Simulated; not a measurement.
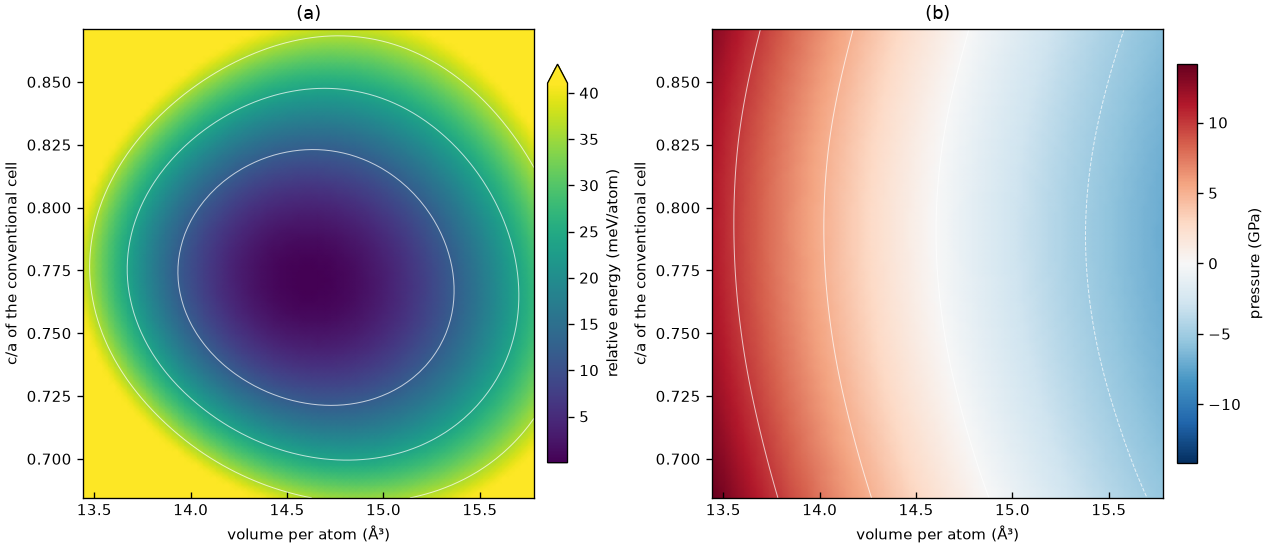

Cu₃Sn (P6_3/mmc, No. 194; 8 atoms in the cell). The energy is mapped over volume and the cell's shape. Coordinates scanned: (1) volume per atom; (2) c/a of the conventional cell. Nothing is relaxed (fractional coordinates fixed). The scan uses an 11 × 11 grid. Points are written as (first, second). All energies are given in meV/atom relative to the lowest grid point. Computed with DFT PBE, scalar-relativistic, plane waves, PAW. Settings: cutoff 520 eV, k-mesh 9×9×10 in the order of the run's cell vectors, gaussian smearing 0.15 eV, no spin polarisation.

Panel (a) is the energy and panel (b) the computed pressure on the same grid.

The picture shows a smooth colour map with a few white contour lines, one colour for all values above the top of the scale. Between grid points the surface is interpolated.

How does the pressure vary over the map, and what is it at the lowest grid point?

Answer. It runs from −7.0 GPa at (15.781 Å³, 0.791) to 14.2 GPa at (13.443 Å³, 0.684). At the lowest grid point, (14.612 Å³, 0.772), it is 0.0 GPa. The pressure is minus the slope of the energy with volume, so it vanishes at the true minimum, which need not be a grid point.

| c/a of the conventional cell ↓, volume per atom → | 13.443 | 13.677 | 13.911 | 14.144 | 14.378 | 14.612 | 14.846 | 15.080 | 15.313 | 15.547 | 15.781 |
| --- | --- | --- | --- | --- | --- | --- | --- | --- | --- | --- | --- |
| 0.871 | 13.0 | 10.2 | 7.6 | 5.3 | 3.2 | 1.2 | −0.5 | −2.1 | −3.5 | −4.8 | −6.0 |
| 0.850 | 12.2 | 9.5 | 6.9 | 4.7 | 2.6 | 0.7 | −1.0 | −2.6 | −4.0 | −5.3 | −6.4 |
| 0.830 | 11.7 | 8.9 | 6.4 | 4.2 | 2.1 | 0.3 | −1.4 | −3.0 | −4.3 | −5.6 | −6.7 |
| 0.810 | 11.4 | 8.7 | 6.2 | 3.9 | 1.9 | 0.0 | −1.7 | −3.2 | −4.6 | −5.8 | −6.9 |
| 0.791 | 11.3 | 8.6 | 6.1 | 3.8 | 1.8 | −0.1 | −1.7 | −3.3 | −4.6 | −5.9 | −7.0 |
| 0.772 | 11.5 | 8.7 | 6.2 | 3.9 | 1.9 | 0.0 | −1.7 | −3.2 | −4.6 | −5.8 | −7.0 |
| 0.754 | 11.7 | 9.0 | 6.4 | 4.2 | 2.1 | 0.2 | −1.5 | −3.0 | −4.4 | −5.7 | −6.8 |
| 0.736 | 12.2 | 9.4 | 6.8 | 4.5 | 2.4 | 0.5 | −1.2 | −2.7 | −4.1 | −5.4 | −6.6 |
| 0.718 | 12.7 | 9.9 | 7.3 | 5.0 | 2.9 | 1.0 | −0.8 | −2.4 | −3.8 | −5.1 | −6.2 |
| 0.701 | 13.4 | 10.5 | 7.9 | 5.6 | 3.4 | 1.5 | −0.3 | −1.9 | −3.4 | −4.7 | −5.9 |
| 0.684 | 14.2 | 11.2 | 8.6 | 6.2 | 4.0 | 2.0 | 0.2 | −1.4 | −2.9 | −4.2 | −5.4 |

PAW datasets: the set soft_1.

A run of the calculation behind this (8 atoms in its input) took 22 min on 4 threads of Intel Xeon Platinum 8259CL (Skylake/Cascade Lake). The command was `dft run input.yaml --threads 4 --pin off --max-ram 8192MiB --backend cpu --events-out ev --progress --plain --runs-dir out`. The host was shared, so the time is rough. The program was a development build.
